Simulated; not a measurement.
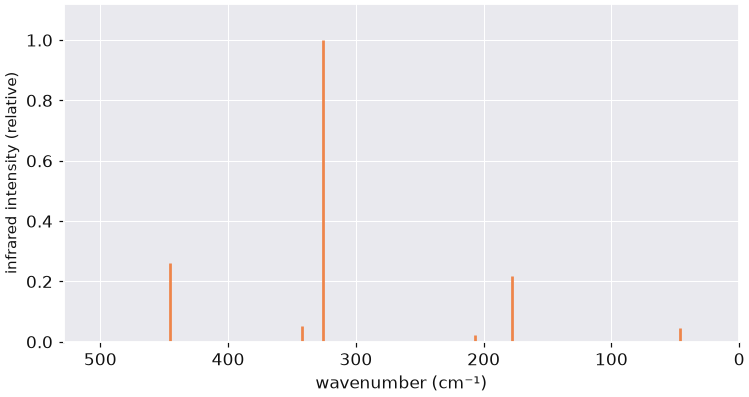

The plot gives the computed infrared spectrum of the zone-centre phonons for AlAgS₂, space group P3m1 (No. 156). The spectrum is scaled to its strongest line. These are zero-field (TO) frequencies; inactive modes don't show.

The given structure:
```yaml
crystal:
  lattice:
    - [3.49560, 0.00000, 0.00000]
    - [-1.74780, 3.02728, 0.00000]
    - [0.00000, 0.00000, 6.75377]
  atoms:
    - { symbol: Al, position: [0.00000, 0.00000, 0.00799] }
    - { symbol: Ag, position: [0.33333, 0.66667, 0.54565] }
    - { symbol: S, position: [0.33333, 0.66667, 0.19187] }
    - { symbol: S, position: [0.66667, 0.33333, 0.79949] }
```

Calculation: perturbation theory at the zone centre of a relaxed insulator, optical modes (intensities summed over a level), dielectric tensors and Born charges, a negative frequency is imaginary, spin-unpolarised plane waves. Level: PBEsol.

| setting | value |
| --- | --- |
| periodic directions | 3 |
| potentials | PAW |
| wave cutoff | 420 eV |
| k mesh | 9×9×4 |

> Which are the strongest infrared lines?

The strongest infrared line is at 325.7 cm⁻¹, followed by 445.2 (26 % of it) and 177.6 (22 % of it).

Limits of the calculation: response not fully shown to be converged on the k mesh.

The computed values:

```tsv
frequency (cm⁻¹)	degeneracy	infrared ((debye/Å)²/amu)
46.4	2	1.42
177.6	2	6.57
206.4	1	0.666
325.7	2	30.2
342.3	1	1.6
445.2	1	7.84
```

Run time: the PBEsol phonon run behind this took 1.8 min on 2 threads (processor not recorded). The command was `dft run input.yaml --threads 2 --pin off --max-ram 2211MiB --backend cpu --events-out ev --progress --plain --runs-dir out`. The program was a development build.
